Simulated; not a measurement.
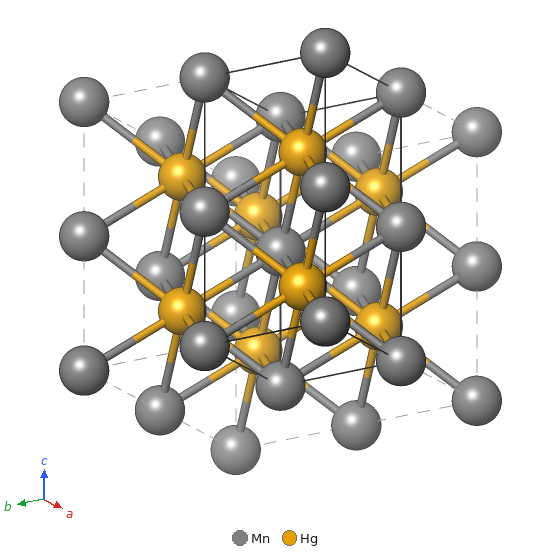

View from a general direction, drawn as a ball-and-stick model. The picture spans 2×2×1 cells, one unit cell being drawn with solid lines. Cell: a = 3.313 Å, b = 3.288 Å, c = 6.576 Å, α = 90.00°, β = 90.00°, γ = 90.00°.

- The material is MnHg.
- Strictly the space group is P4/mmm (No. 123, within 0.01 Å). It is a distorted form of a primitive cubic structure, space group Pm-3m (No. 221) within 0.25 Å: caesium chloride (CsCl, B2) type.
- Counting shared atoms by their share gives 2 Mn, 2 Hg, or 4 atoms.
- Each Mn is bonded to eight Hg in a cubic arrangement at about 2.9 Å. Around each Hg lie eight Mn in a cubic arrangement at about 2.9 Å.
- The bonds build a three-dimensional framework.

The structure was taken from a structure as deposited in the Crystallography Open Database. Earlier steps of the study may have refined or changed the cell and positions. An electronic-structure calculation with the program was run on it.

The run behind this (4 atoms in its input) took 92 s of wall time on 2 threads of Arm Neoverse V2, with a peak memory of 1.4 GiB. The host was shared, and the program was a development build.
